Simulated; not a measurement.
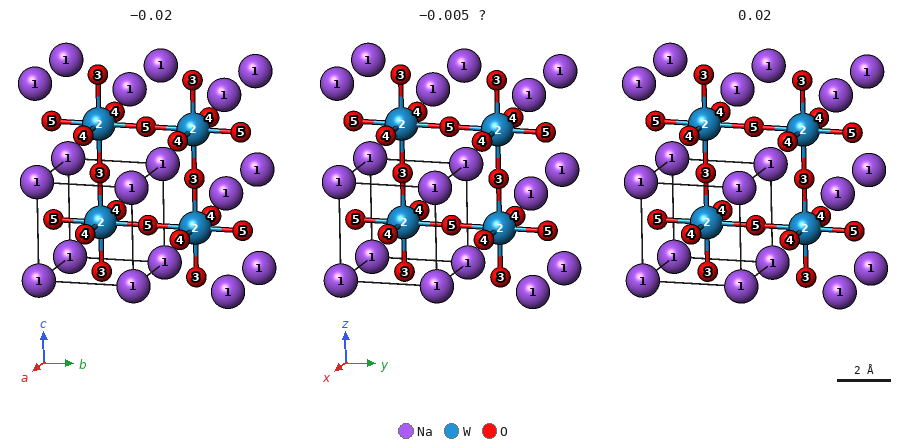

A scan of a crystal of NaWO₃ (Pm-3m): the cell is strained along y alone, with the atoms kept at their fractional coordinates. x, y and z are the Cartesian axes of the input. Style: ball-and-stick. Shown: the cell of the calculation, repeated 1 × 2 × 2 with one cell outlined, along the a axis, with a slight tilt.

Level of theory: DFT PBEsol, scalar-relativistic, plane waves, PAW. Settings: plane-wave cutoff 420 eV; k-point mesh 12 × 12 × 12; occupations gaussian; smearing width 0.15 eV; no spin polarisation. Energies (free energies at the smearing named) are counted from the cell as listed in its source, which wasn't relaxed.

```json
{"strain": "−0.0200", "E − E(ref) (meV/atom)": "14.9"}
{"strain": "−0.0150", "E − E(ref) (meV/atom)": "9.5"}
{"strain": "−0.0100", "E − E(ref) (meV/atom)": "5.2"}
{"strain": "−0.0050", "E − E(ref) (meV/atom)": "?"}
{"strain": "0.0000", "E − E(ref) (meV/atom)": "0.0"}
{"strain": "0.0050", "E − E(ref) (meV/atom)": "−1.1"}
{"strain": "0.0100", "E − E(ref) (meV/atom)": "−1.3"}
{"strain": "0.0150", "E − E(ref) (meV/atom)": "−0.6"}
{"strain": "0.0175", "E − E(ref) (meV/atom)": "0.0"}
{"strain": "0.0200", "E − E(ref) (meV/atom)": "0.9"}
```

Q: Estimate the missing energy from the other rows, and compare with the calculation.

A: A straight line between the two neighbours gives 2.6 meV/atom. A cubic through the four nearest rows (−0.0150, −0.0100, 0.0000, 0.0050) gives, with Lagrange weights, (−0.1667)(9.5) + (0.6667)(5.2) + (0.6667)(0.0) + (−0.1667)(−1.1) = 2.1 meV/atom. The calculation gives 2.1 meV/atom, so the cubic is right to the digits shown and the straight line 0.5 meV/atom too high, as the curve bends upwards here.

The whole profile:

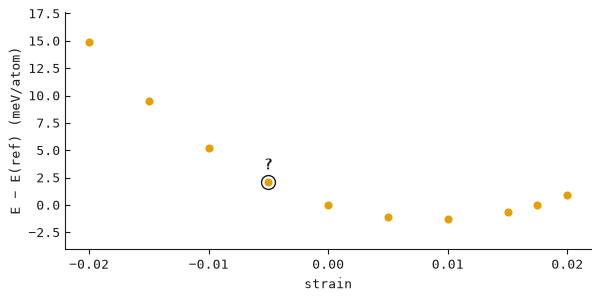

Limits of the set-up: an odd number of electrons was run without spin polarisation, which fails if the electron would localise.

Time and hardware: 10 of the runs behind this (PBEsol single point; inputs of 5 atoms) took 9.7 to 16 s of wall time each (median 16 s), on one thread of Arm Neoverse V1. Launch command: `dft run input.yaml --threads 1 --pin off --max-ram 2560MiB --backend cpu --events-out ev --progress --plain --runs-dir out`. The hosts were shared, and the program was a development build.
